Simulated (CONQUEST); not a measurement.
**Energy of Ta2N along an even scaling of the cell**

System: Ta2N (P-3m1, 6 atoms in the cell).
Method: Kohn-Sham DFT of a periodic cell, PBE, PseudoDojo NC PBE, no spin polarisation (CONQUEST 1.3).

The 7 runs differ only in the geometry, by an even scaling of the cell at fixed fractional positions. The structure derives from a Materials Project entry.

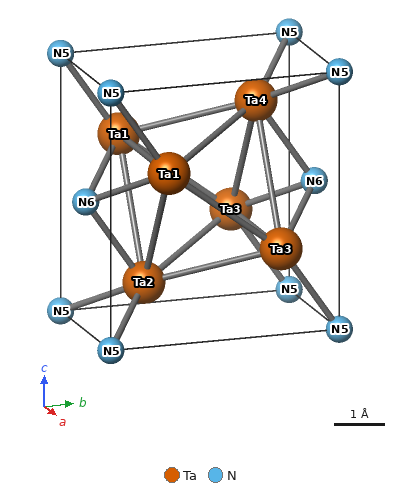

Figure 1. The structure of run 4 (ball-and-stick view of the cell of the calculation, seen slightly off an axis; atoms are numbered from 1 in the order of the input).

## Input of run 4
```
IO.Title Ta2N
IO.Coordinates coords.dat
IO.FractionalAtomicCoords T
IO.Iprint 2
IO.Iprint_init 1
General.NumberOfSpecies 2
General.PseudopotentialType hamann
AtomMove.TypeOfRun static
AtomMove.FullStress T
Grid.PointsAlongX 36
Grid.PointsAlongY 60
Grid.PointsAlongZ 60
DM.SolutionMethod diagon
Diag.MPMesh T
Diag.GammaCentred T
Diag.MPMeshX 9
Diag.MPMeshY 6
Diag.MPMeshZ 5
Diag.kT 0.00183747
minE.SCTolerance 1e-6
SC.MaxIters 100
IO.AtomChargeOutput T
%block ChemicalSpeciesLabel
1 180.950 Ta
2 14.010 N
%endblock
```

Command:
```bash
OMP_NUM_THREADS=1 Conquest
```

Lattice vectors (Å) and fractional positions of run 4:
```
   3.112862    0.000000    0.000000
   0.000000    4.869841    0.000000
   0.000000    0.000000    5.391634
Ta  0.000000  0.254711  0.666667
Ta  0.500000  0.254711  0.166667
Ta  0.000000  0.745289  0.333333
Ta  0.500000  0.745289  0.833333
N   0.000000  0.000000  0.000000
N   0.500000  0.000000  0.500000
```

Run 2 has the same physical settings and fractional positions; its lattice vectors (Å) are:
```
   3.070791    0.000000    0.000000
   0.000000    4.804024    0.000000
   0.000000    0.000000    5.318765
```

## Results, with one run withheld

| run | volume per atom (Å³) | free energy per atom, from the lowest run given (meV) | pressure (GPa) |
| --- | --- | --- | --- |
| 1 | 12.805 | 52.22 | 20.79 |
| 2 | 13.077 | ? | ? |
| 3 | 13.350 | 6.32 | 6.80 |
| 4 | 13.622 | 0.00 | 0.61 |
| 5 | 13.895 | 3.57 | −4.73 |
| 6 | 14.167 | 15.79 | −9.64 |
| 7 | 14.439 | 36.03 | −14.06 |

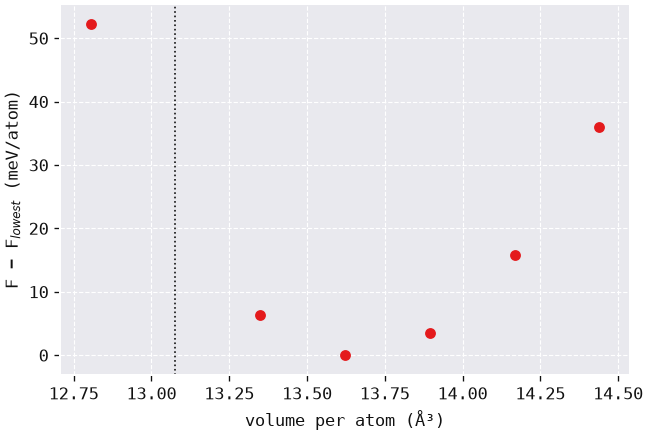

Figure 2. Free energy per atom of the runs given; the dotted line marks run 2.

Fit the runs given and predict run 2.

A cubic polynomial in V^(−2/3) (the Birch–Murnaghan form), fitted to the 6 runs given, misses them by at most 0.05 meV per atom. With x = V^(−2/3) − 0.17470 Å⁻², it reads F = 0.061568 − 574.48 x + 8.8624e+05 x² − 22255 x³ (meV per atom). At run 2 it gives 23.35 meV per atom, and the run itself gives 23.23. The slope of the fit gives a pressure −dF/dV of 13.40 GPa there, and the run prints 13.39 GPa. The fit has its minimum at 13.657 Å³ per atom, where V d²F/dV² gives 283 GPa. Cell shape and fractional positions are held, so this is the stiffness under even scaling; the relaxed bulk modulus wasn't computed.

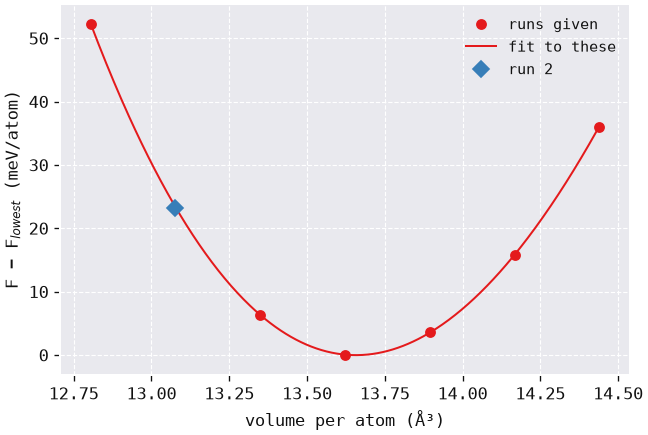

Figure 3. The fit and the withheld run.

## Some lines of the output (run 2)
```
[...]
          DFT Total Energy                 :      -281.262639177605877 Ha
          Free Energy (E-TS)               :      -281.271739209232635 Ha
          DFT Total Energy                 :      -281.266165177967309 Ha
          Free Energy (E-TS)               :      -281.270561876474915 Ha
          DFT Total Energy                 :      -281.269845116444742 Ha
          Free Energy (E-TS)               :      -281.270554739708530 Ha
          DFT Total Energy                 :      -281.269851876411167 Ha
          Free Energy (E-TS)               :      -281.270553348626606 Ha
          DFT Total Energy                 :      -281.269853954834161 Ha
          Free Energy (E-TS)               :      -281.270553667237721 Ha
          DFT Total Energy                 :      -281.269854267323296 Ha
      | Free Energy as E-TS      =      -281.270553667237721 Ha
      |* DFT total energy        =      -281.269854267323296 Ha
    force: Average pressure:     13.39256303 GPa
```

Notes: Spin–orbit coupling is left out, which matters for Ta. With a small basis of atomic orbitals these values can differ much from converged plane-wave results.

Timing: 7 timed runs behind this (PBE equation of state) took 2.2 to 2.4 min of wall time each (median 2.3 min), on one thread of Intel Xeon Platinum 8581C (Emerald Rapids). The hosts were shared, so the times are rough.
